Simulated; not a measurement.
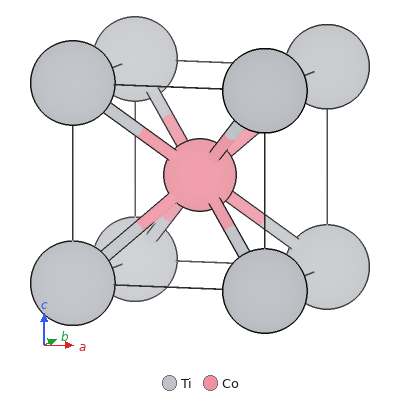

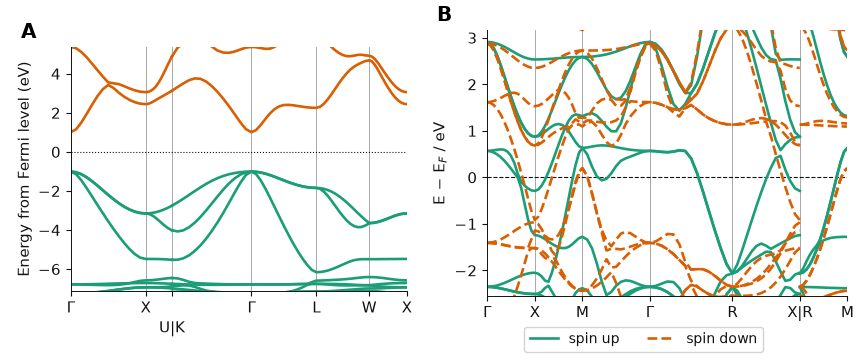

The first picture shows a structure, the second two computed band structures of different materials (energies from the Fermi level, put mid-gap where there is a gap). The structure was calculated with DFT r2SCAN, scalar-relativistic, plane waves, PAW, spin-polarised.

**Which plot belongs to the structure shown?**

B. The structure is TiCo, space group Pm-3m (No. 221), 2 atoms in the cell, and the calculation gives a metal. The other plot: A is ZnS, space group F-43m (No. 216), 2 atoms in the cell (PBE, gap 2.0 eV).

Run times: of two timed runs behind this, the shorter took 26 s of wall time and the longer 29 s, on one thread of Arm Neoverse V1 or Intel Xeon 6975P-C (Granite Rapids). Shared hosts; development build.
